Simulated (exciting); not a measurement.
## NbB₂: 7 runs along one coordinate

System: NbB₂ (P6/mmm, 3 atoms in the cell).
Method: Kohn-Sham DFT of a periodic cell, PBEsol, all-electron LAPW+lo, shipped species files, no spin polarisation (exciting sodium).

The 7 runs differ only in the geometry, by an even scaling of the cell at fixed fractional positions. The structure derives from an entry of the Crystallography Open Database.

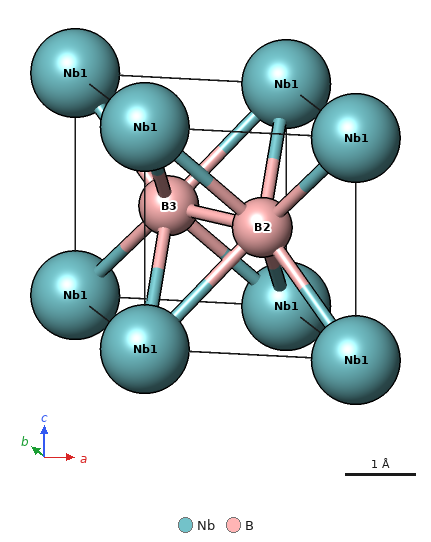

Figure 1. The structure of run 4 (ball-and-stick view of the cell of the calculation, seen slightly off an axis; atoms are numbered from 1 in the order of the input).

## Input of run 4
```
<input>
  <title>NbB2</title>
  <structure speciespath="./" tshift="false">
    <crystal scale="1">
      <basevect>5.831694820595 0.000000000000 0.000000000000</basevect>
      <basevect>-2.915847410298 5.050395861794 0.000000000000</basevect>
      <basevect>0.000000000000 0.000000000000 6.247434568013</basevect>
    </crystal>
    <species speciesfile="Nb.xml" rmt="2.3">
      <atom coord="0.000000000000 0.000000000000 0.000000000000"/>
    </species>
    <species speciesfile="B.xml" rmt="1.45">
      <atom coord="0.666666666700 0.333333333300 0.500000000000"/>
      <atom coord="0.333333333300 0.666666666700 0.500000000000"/>
    </species>
  </structure>
  <groundstate do="fromscratch" ngridk="10 10 8" rgkmax="7" gmaxvr="14" lmaxapw="10" lmaxmat="10" lmaxvr="8" xctype="GGA_PBE_SOL" stype="Fermi Dirac" swidth="0.00183747" nempty="16" ValenceRelativity="iora*" epsengy="1e-05" epspot="1e-05" maxscl="60" tforce="true" outputlevel="normal"/>
</input>
```

Command:
```bash
OMP_NUM_THREADS=1 exciting_smp
```

Run 5 has the same physical settings and fractional positions; its lattice vectors (Å) are:
```
   3.106438    0.000000    0.000000
  -1.553219    2.690254    0.000000
   0.000000    0.000000    3.327895
```

## Results, with one run withheld

```tsv
run	volume per atom (Å³)	free energy per atom, from the lowest run given (meV)
1	8.543	36.42
2	8.725	16.13
3	8.907	4.23
4	9.089	0.00
5	9.271	?
6	9.452	11.65
7	9.634	26.25
```

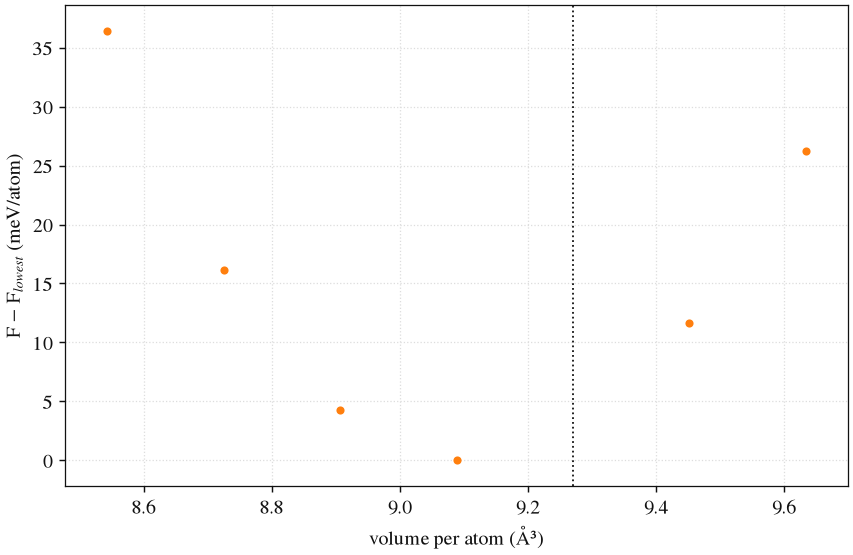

Figure 2. Free energy per atom of the runs given; the dotted line marks run 5.

Estimate the energy of run 5 from the others.

A cubic polynomial in V^(−2/3) (the Birch–Murnaghan form), fitted to the 6 runs given, misses them by at most 0.02 meV per atom. With x = V^(−2/3) − 0.23036 Å⁻², it reads F = 0.38137 + 761.51 x + 3.6698e+05 x² − 35288 x³ (meV per atom). At run 5 it gives 2.72 meV per atom, and the run itself gives 2.69. The fit has its minimum at 9.106 Å³ per atom, where V d²F/dV² gives 302 GPa. Cell shape and fractional positions are held, so this is the stiffness under even scaling; the relaxed bulk modulus wasn't computed.

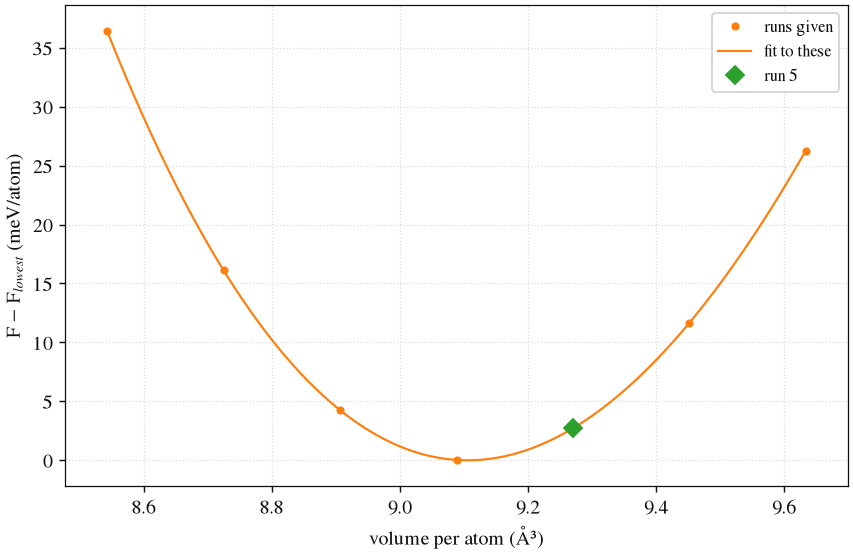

Figure 3. The fit and the withheld run.

## Some lines of the output (run 5)
```
[...]
 Total energy                               :     -3867.93271140
 Fermi energy                               :         0.53203137
 DOS at Fermi energy (states/Ha/cell)       :        35.32399139
 Absolute change in total energy   (target) :  0.190823E-04  ( 0.100000E-04)
 Total energy                               :     -3867.93271171
 DOS at Fermi energy (states/Ha/cell)       :        35.32396775
 Absolute change in total energy   (target) :  0.308949E-06  ( 0.100000E-04)
 Total energy                               :     -3867.93270625
 Fermi energy                               :         0.53203138
 DOS at Fermi energy (states/Ha/cell)       :        35.32398260
 Absolute change in total energy   (target) :  0.546124E-05  ( 0.100000E-04)
 Total energy                               :     -3867.93271013
 Fermi energy                               :         0.53203136
 DOS at Fermi energy (states/Ha/cell)       :        35.32402127
```

Wall-clock times with 3 atoms in the input: PBEsol equation of state (6 runs), 6.8 to 10 min each; PBEsol single point, 8.7 min. They ran on one thread of Arm Neoverse V1. Each time covers all that its run computed. The hosts were shared with other jobs, which can slow a run.
